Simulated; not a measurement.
TiCr$_{2}$. A set of calculations on one system.

Space group Fd-3m; the calculation finds a residual pressure of about −4 GPa at this fixed cell; computed without spin polarisation. The cell comes from a database of computed structures, not from a measurement.

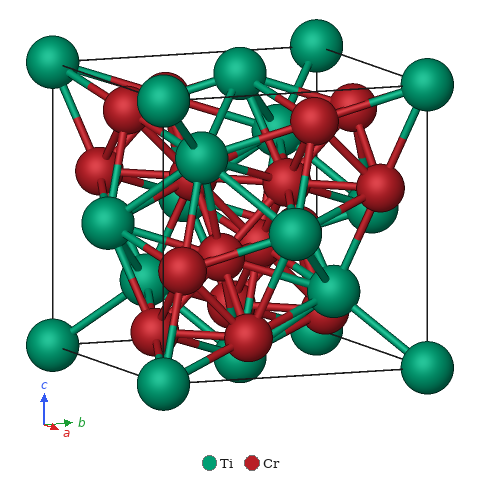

The conventional cell.

Input

```
crystal:
  lattice:
    - [0.0, 3.4130688645, 3.4130688645]
    - [3.4130688645, 0.0, 3.4130688645]
    - [3.4130688645, 3.4130688645, 0.0]
  atoms:
    - { symbol: Ti, position: [0.5, 0.5, 0.5] }
    - { symbol: Ti, position: [0.75, 0.75, 0.75] }
    - { symbol: Cr, position: [0.625, 0.125, 0.125] }
    - { symbol: Cr, position: [0.125, 0.125, 0.125] }
    - { symbol: Cr, position: [0.125, 0.125, 0.625] }
    - { symbol: Cr, position: [0.125, 0.625, 0.125] }
basis:
  ecutwfc: 420
  fft_grid_basis: typed
kpoints:
  mp_grid: { grid: [8, 8, 8] }
hamiltonian:
  xc: pbesol
scf:
  occupations: { method: gaussian, width: 0.05 }
output:
  forces: true
  stress: true
  eigenvalues: true
  bader: true
  write_density: true
  volumetric_format: npy
  elf: true
```

Run with:

```sh
dft run input.yaml --threads 2 --pin off --max-ram 4096MiB --backend cpu --events-out ev --progress --plain --runs-dir out
```

The picture shows the conventional cell (a = 6.83 Å, b = 6.83 Å, c = 6.83 Å, α = 90.00°, β = 90.00°, γ = 90.00°).

All numbers below come from DFT PBEsol, scalar-relativistic, plane waves, PAW.

Core electrons are frozen (PAW), so the maps are meaningful between the atoms, not at the nuclei.

Part 1: Bonding charge

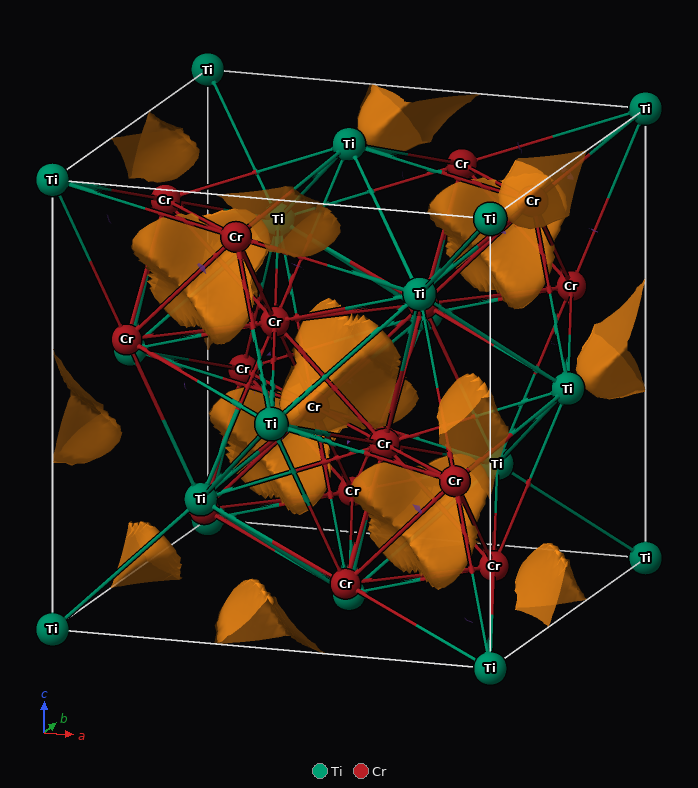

Bonding charge density, ρ(crystal) − Σ ρ(neutral atoms): orange surfaces at +0.08 and purple ones at −0.08 e/Å³, in the conventional cell seen slightly off an axis (the regions close to the nuclei are left out). Cores are masked to 1.0 Å (Ti) and 0.9 Å (Cr).

**What does the deformation density say about the bonding?**

Cr–Cr (2.41 Å): Δρ is +0.08 e/Å³ at the midpoint, where it peaks: a build-up of bond charge.
Cr–Ti (2.83 Å): Δρ is +0.03 e/Å³ at the midpoint.
Ti–Ti (2.96 Å): Δρ is −0.012 e/Å³ at the midpoint.
Over the whole cell, outside the masked cores, the largest gain, 0.13 e/Å³, lies 1.5 Å from a chromium nucleus, and the largest loss lies at the edge of the masked core of Cr.
The rearranged charge, half the integral of |Δρ|, is about 0.36 e an atom.
Bader charges: Ti +1.11 and Cr −0.55 e. Among metals such charges hang on how the charge between the atoms is shared out.

Part 2: One group of states

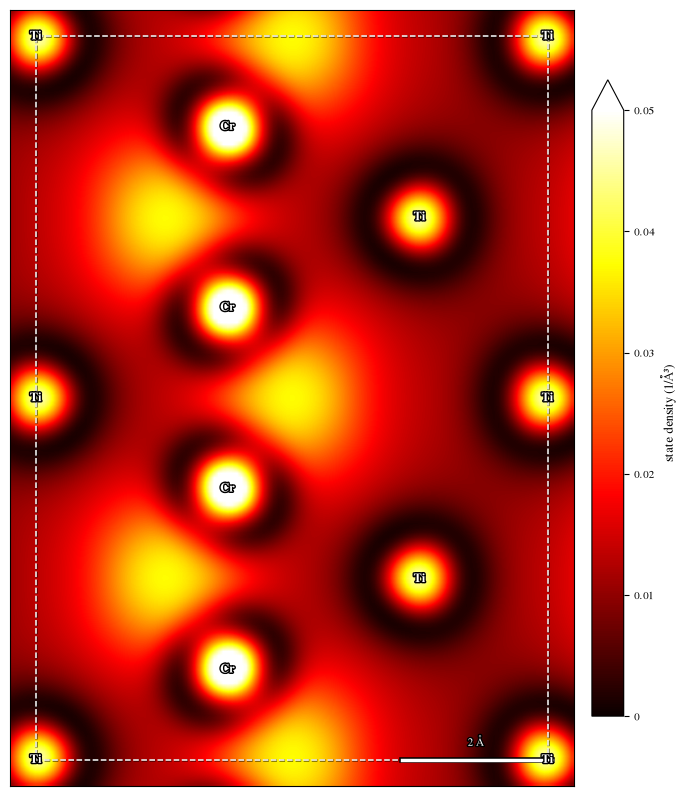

Density of the Kohn–Sham states from −6.8 to −4.5 eV about the Fermi level (the lower third of the occupied valence band), scaled to one electron a cell: a map on the (101) plane of the conventional cell.

**Which atoms and orbitals make up these states?**

Löwdin projections on the PAW files' atomic orbitals give Cr 4s (55 %), Ti 4s (30 %) and Cr 3d (10 %).
In space (atomic cells sized by Bader volumes) the density divides as Cr about 75 % and Ti about 25 %.

Part 3: Moving an atom

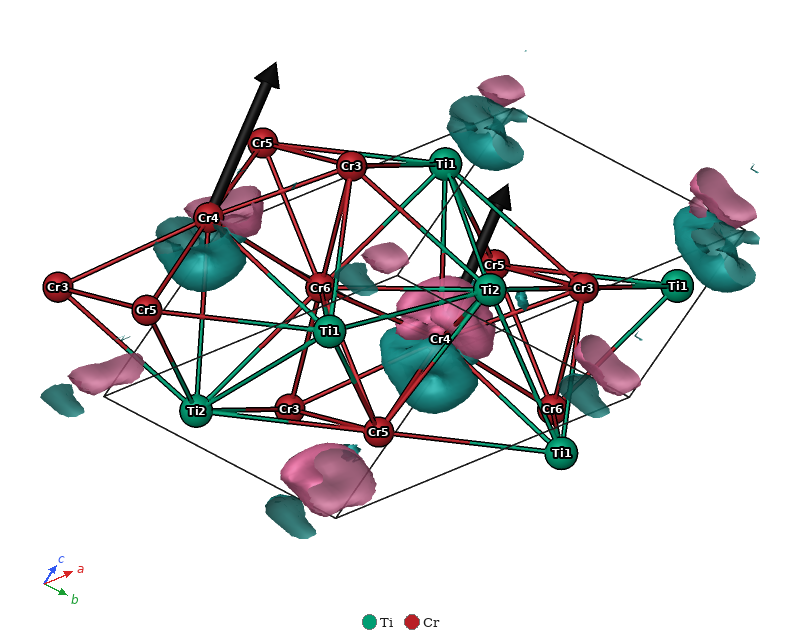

Cr4 was moved by 0.15 Å along [1 −1 1] in the axes of the cell drawn (arrow, not to scale). Change of the density less the rigid motion of the neutral atom's own density: teal surfaces at +0.03 and pink ones at −0.03 e/Å³, in the cell of the calculation (origin moved) seen at an oblique angle.

**How do the electrons respond beyond following the atom?**

About 0.22 e is rearranged in the cell. Outside the cores the largest gain lies at the edge of the masked core of Cr, and the largest loss lies there too, on other sides.

**How much does the computed force on the atom change?**

The force on it changes by 1.89 eV/Å along the move, against it: a stiffness of about 13 eV/Å² for this sublattice shift.

Time and hardware: 3 timed runs behind this (inputs of 6 atoms) needed 3.6 to 65 s of wall time each, on 2 threads of Intel Xeon Platinum 8375C (Ice Lake). The hosts were shared with other jobs. The program was a development build.
